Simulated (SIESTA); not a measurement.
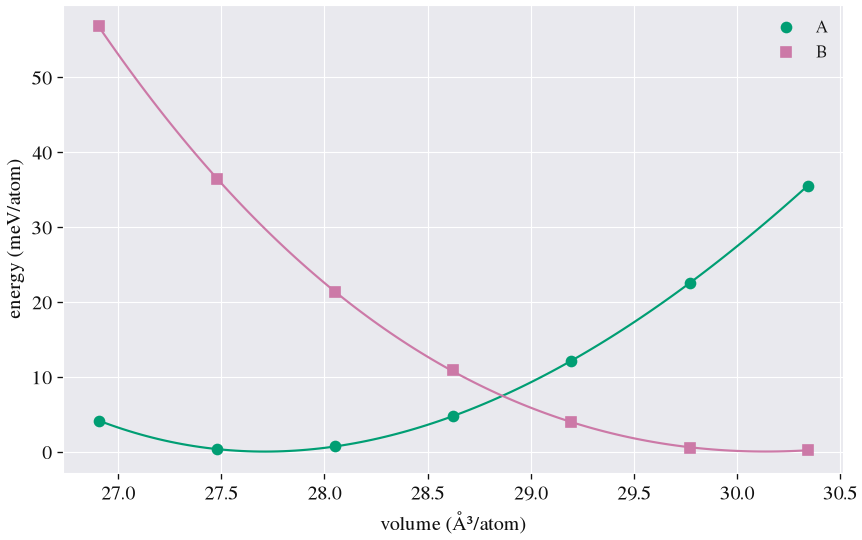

The figure compares two calculations of the energy against volume, each curve from its own zero. The first is for GaSb, space group F-43m (No. 216).

The cell holds 2 atoms.

Calculation (SIESTA 5.4.2): DFT in numerical atomic orbitals with pseudopotentials, no spin polarisation; energies at scaled volumes of the given cell, shape and fractions fixed, counted from the fit's minimum, third-order Birch-Murnaghan fit. Level: LDA.

```csv
setting,value
k mesh,8×8×8
occupations,Fermi–Dirac
smearing width,0.05 eV
potentials,"PseudoDojo 0.4 standard, converted to PSML, two zetas on semicore shells"
program settings,"basis DZP, mesh cutoff 800 Ry"
```

In the second, the level changes from LDA to PBE.

Which of A and B is the second calculation, and what did the change do?

Answer. B. The equilibrium volume rises from 27.71 to 30.14 Å³/atom (+8.8 %) and the bulk modulus falls from 53.7 to 39.6 GPa (−26 %). As usual, the local density approximation binds more tightly than this gradient-corrected functional.

For both, limits of the calculation: mulliken charges mean little with such far-reaching orbitals.

V0 and the bulk modulus come from third-order Birch–Murnaghan fits.

Wall times with 2 atoms in the input: PBE single point (7 runs), 72 to 85 s each; LDA single point (7 runs), 72 to 99 s each; PBE equation of state, 8.9 min; LDA equation of state, 9.6 min. They ran on one thread of Arm Neoverse V1 or Intel Xeon Platinum 8375C (Ice Lake). The times give a sense of scale, and aren't a controlled comparison. The hosts were shared with other jobs.
